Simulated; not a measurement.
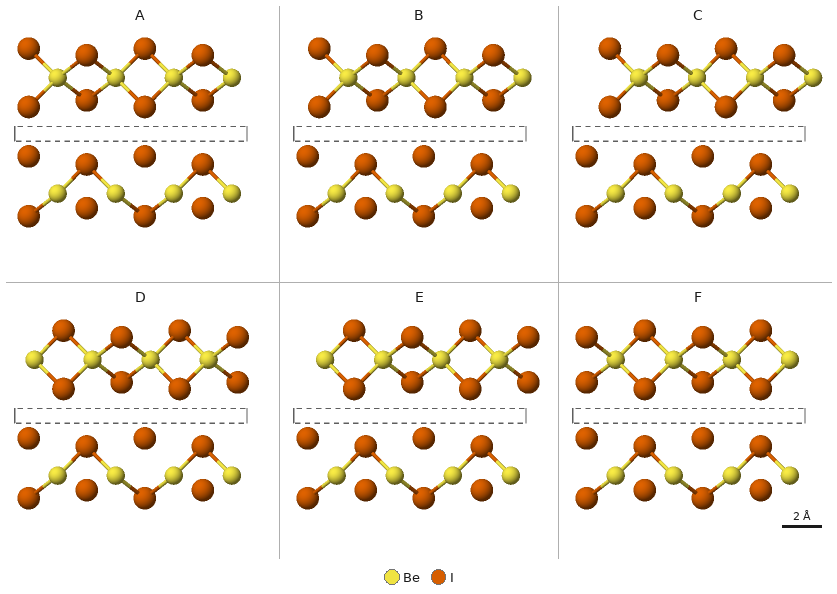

Frames of a one-coordinate scan of crystalline BeI$_{2}$ (Ibam). Style: ball-and-stick. Shown: the layers on both sides of the dashed plane, from the side, nearly along that plane.

These are results of DFT PBE+D3(BJ), scalar-relativistic, plane waves, PAW, not measurements. Set-up: plane-wave cutoff 420 eV; k-point mesh 4 × 4 × 2; occupations gaussian; smearing width 0.05 eV; no spin polarisation. Energies (free energies at the smearing named) are counted from the relaxed crystal.

Which coordinate changes from frame to frame?

The crystal above a cut along the (0 1 0) plane of the conventional cell (between a plane of I below and one of I above, 2.94 Å apart) is slid rigidly by fractions of an in-plane lattice vector 5.96 Å long (a generalised stacking fault). In the frames the slip is 0.00 (A), 0.10 (B), 0.20 (C), 0.30 (D), 0.40 (E), 0.50 (F). One cut stands in each cell, which starts 11.2 Å high; nothing is relaxed, and the dashed outline marks the cut. Their energies are 0 mJ/m², 29 mJ/m², 153 mJ/m², 425 mJ/m², 778 mJ/m², 953 mJ/m².

Cost: 6 of the runs behind this (PBE+D3(BJ) single point; inputs of 12 atoms) took 10 to 15 s of wall time each (median 11 s), on 2 threads of Intel Xeon at 2.6 GHz (Ice Lake). The hosts were shared, so the times are rough. The program was a development build.
